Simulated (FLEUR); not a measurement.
## Energy of Pt along an even scaling of the cell

System: Pt (Im-3m, 1 atom in the cell).
Method: Kohn-Sham DFT of a periodic cell, LDA, all-electron, no spin polarisation (FLEUR MaX-R8.1 (later development tree)).

The 5 runs differ only in the geometry, by an even scaling of the cell at fixed fractional positions. The structure derives from a Materials Project entry.

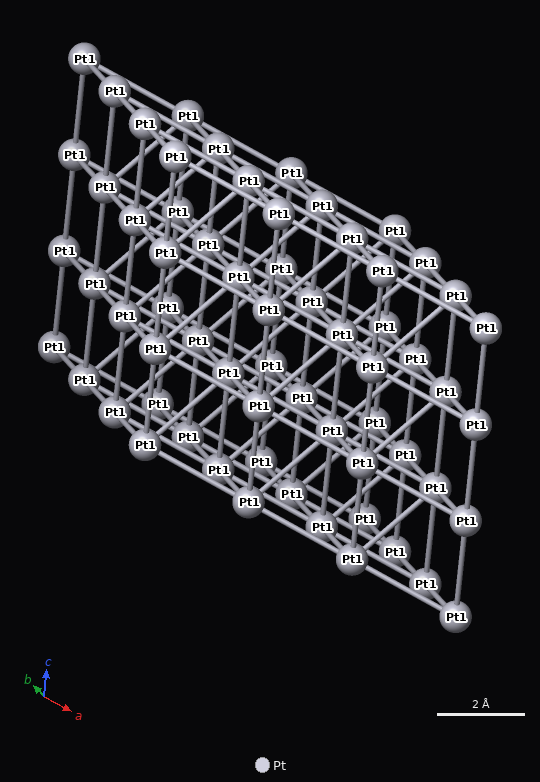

Figure 1. The structure of run 3 (ball-and-stick view of the cell of the calculation, repeated 3 × 3 × 3, seen slightly off an axis; atoms are numbered from 1 in the order of the input). An atom can appear more than once, as a periodic image.

## Input of run 3
```
<?xml version="1.0" encoding="UTF-8" standalone="no"?>
<fleurInput fleurInputVersion="0.39">
   <comment>
      Pt                                                                                                  
   </comment>
   <calculationSetup>
      <cutoffs Kmax="4.17" Gmax="12.9" GmaxXC="12.9" numbands="0"/>
      <scfLoop itmax="60" minDistance="0.00001" maxIterBroyd="15" imix="Anderson" alpha="0.05" precondParam="0.0" spinf="2.0" sdNocoIR="T"/>
      <coreElectrons ctail="T" frcor="F" kcrel="0" coretail_lmax="0"/>
      <xcFunctional name="vwn" relativisticCorrections="F"/>
      <magnetism jspins="1"/>
      <soc l_soc="F" theta="0.0" phi="0.0" spav="F"/>
      <expertModes spex="0" secvar="F"/>
      <geometryOptimization l_f="F" forcealpha="1.0" forcemix="BFGS" epsdisp="0.00001" epsforce="0.00001"/>
      <ldaU l_linMix="F" mixParam="0.05" spinf="1.0"/>
   </calculationSetup>
   <cell>
      <bzIntegration valenceElectrons="18.0" mode="hist" fermiSmearingEnergy="0.00183747">
         <kPointListSelection listName="default-1"/>
         <!-- k-points included here -->
         <xi:include xmlns:xi="http://www.w3.org/2001/XInclude" href="kpts.xml"> </xi:include>
      </bzIntegration>
      <!-- symmetry operations included here -->
      <xi:include xmlns:xi="http://www.w3.org/2001/XInclude" href="sym.xml"> </xi:include>
      <bulkLattice scale="1.0000000000">
         <bravaisMatrix>
            <row-1>   -2.9937419211138119     2.9937419211138119     2.9937419211138119</row-1>
            <row-2>    2.9937419211138119    -2.9937419211138119     2.9937419211138119</row-2>
            <row-3>    2.9937419211138119     2.9937419211138119    -2.9937419211138119</row-3>
         </bravaisMatrix>
      </bulkLattice>
   </cell>
   <atomSpecies>
      <species name="Platinum (Pt)" element="Pt" atomicNumber="78">
         <mtSphere radius="2.35" gridPoints="793" logIncrement="0.017"/>
         <atomicCutoffs lmax="10" lnonsphr="10"/>
         <electronConfig flipSpins="F">
            <coreConfig>(1s1/2) (2s1/2) (2p1/2) (2p3/2) (3s1/2) (3p1/2) (3p3/2) (4s1/2) (3d3/2) (3d5/2) (4p1/2) (4p3/2) (4d3/2) (4d5/2) (4f5/2) (4f7/2)</coreConfig>
            <valenceConfig>(5s1/2) (5p1/2) (5p3/2) (6s1/2) (5d3/2) (5d5/2)</valenceConfig>
            <stateOccupation state="(6s1/2)" spinUp="0.500000" spinDown="0.500000"/>
            <stateOccupation state="(5d3/2)" spinUp="1.800000" spinDown="1.800000"/>
            <stateOccupation state="(5d5/2)" spinUp="2.700000" spinDown="2.700000"/>
         </electronConfig>
         <energyParameters s="6" p="6" d="5" f="5"/>
         <lo type="SCLO" l="0" n="5" eDeriv="0"/>
         <lo type="SCLO" l="1" n="5" eDeriv="0"/>
         <lo type="SCLO" l="1" n="5" eDeriv="1"/>
         <lo type="SCLO" l="2" n="5" eDeriv="2"/>
         <lo type="SCLO" l="3" n="5" eDeriv="2"/>
      </species>
   </atomSpecies>
   <atomGroups>
      <atomGroup species="Platinum (Pt)">
         <relPos label="                   1">.0000000000 .0000000000 .0000000000</relPos>
         <force calculate="T" relaxXYZ="TTT"/>
      </atomGroup>
   </atomGroups>
   <output dos="F" band="F" slice="F">
      <checks vchk="F" cdinf="F"/>
      <bandDOS minEnergy="-.5*Htr" maxEnergy="0.5*Htr" sigma="0.015" storeEVData="T"/>
      <vacuumDOS vacdos="F" integ="F" star="F" nstars="0" locx1="0.0" locy1="0.0" locx2="0.0" locy2="0.0" nstm="0" tworkf="0.0"/>
      <unfoldingBand unfoldBand="F" supercellX="1" supercellY="1" supercellZ="1"/>
      <plotting iplot="0" polar="F">
         <plot TwoD="T" vec1="  1.0  0.0  0.0" vec2="  0.0  1.0  0.0" vec3="  0.0  0.0  1.0" zero="  0.0  0.0  0.0" file="plot"/>
      </plotting>
      <chargeDensitySlicing numkpt="0" minEigenval="0.0" maxEigenval="0.0" nnne="0" pallst="F"/>
      <specialOutput eonly="F"/>
      <moessbauerParams electricFieldGradient="T" isomerShift="T" coreHyperfine="T" valenceHyperfine="T"/>
      <magneticCircularDichroism mcd="F" energyLo="-10.0" energyUp="0.0"/>
   </output>
  <!-- We include the file relax.xml here to enable relaxations (see documentation) -->
  <xi:include xmlns:xi="http://www.w3.org/2001/XInclude" href="relax.xml"> <xi:fallback/> </xi:include>
</fleurInput>
```

Command:
```bash
inpgen -f crystal.txt -profile fastHighL; fleur_MPI
```

Lattice vectors (Å) and fractional positions of run 3:
```
  -1.584220    1.584220    1.584220
   1.584220   -1.584220    1.584220
   1.584220    1.584220   -1.584220
Pt  0.000000  0.000000  0.000000
```

Run 2 has the same physical settings and fractional positions; its lattice vectors (Å) are:
```
  -1.562809    1.562809    1.562809
   1.562809   -1.562809    1.562809
   1.562809    1.562809   -1.562809
```

## Results, with one run withheld

| run | volume per atom (Å³) | free energy per atom, from the lowest run given (meV) |
| --- | --- | --- |
| 1 | 14.950 | 0.00 |
| 2 | 15.268 | ? |
| 3 | 15.904 | 54.01 |
| 4 | 16.540 | 133.11 |
| 5 | 16.858 | 182.64 |

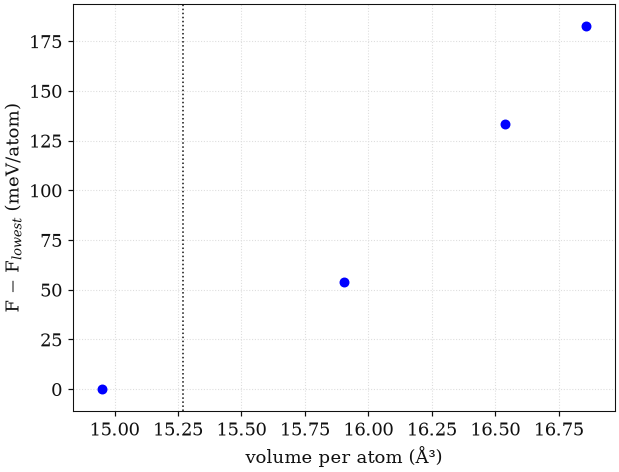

Figure 2. Free energy per atom of the runs given; the dotted line marks run 2.

Fit the runs given and predict run 2.

A quadratic polynomial in V^(−2/3) (the Birch–Murnaghan form), fitted to the 4 runs given, misses them by at most 0.16 meV per atom. With x = V^(−2/3) − 0.15726 Å⁻², it reads F = 67.881 − 16874 x + 1.0433e+06 x² (meV per atom). At run 2 it gives 8.20 meV per atom, and the run itself gives 7.67. The fit has no minimum inside this range. The fit misses that run by 0.53 meV per atom.

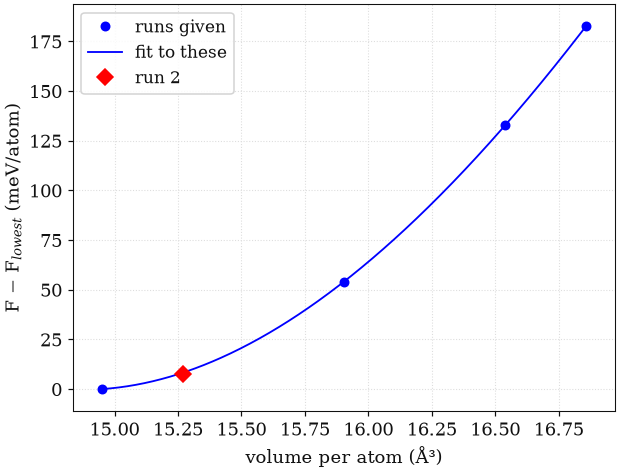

Figure 3. The fit and the withheld run.

## Output (run 2)
```
Welcome to FLEUR        (www.flapw.de)
      MaX-Release 8.1          (www.max-centre.eu)

 ========== k-point set info ==========
 Selected k-point list: default-1
 k-point list type: mesh
 12 x 12 x 12
 Number of k points: 72

 ------------Calculation Setup---------------------------
 Number of MPI-tasks      :            1
 Number of PE/node        :            1
 Number of OMP-threads    :            1
 Most efficient MPI parallelization for:
           1           2           3           4           6           8           9          12          18          24          36          72
 Additional eigenvalue parallelization possible
 Number of basis functions:          175
 Approximate size of matrices (H+S) per k-point:         0.000 GB
 --------------------------------------------------------

 Iteration:     1   Distance:      18.51567192 me/bohr^3

 Iteration:     2   Distance:      16.70212106 me/bohr^3

 Iteration:     3   Distance:       7.34642348 me/bohr^3

 Iteration:     4   Distance:       3.27027618 me/bohr^3

 Iteration:     5   Distance:       3.61099468 me/bohr^3

 Iteration:     6   Distance:       0.26522100 me/bohr^3

 Iteration:     7   Distance:       0.30394826 me/bohr^3

 Iteration:     8   Distance:       0.01513800 me/bohr^3

 Iteration:     9   Distance:       0.01680581 me/bohr^3

 Iteration:    10   Distance:       0.00394917 me/bohr^3

 Iteration:    11   Distance:       0.00033529 me/bohr^3

 Iteration:    12   Distance:       0.00003645 me/bohr^3

 Iteration:    13   Distance:       0.00000129 me/bohr^3

 ********************************************************************
 Run finished successfully
 Stop message:
   all done
 ********************************************************************
```

Notes: Spin–orbit coupling is left out, which matters for Pt.

Cost: 5 timed runs behind this (LDA equation of state) took 18 to 21 s of wall time each (median 20 s), on one thread of Arm Neoverse N1. The hosts were shared with other jobs.
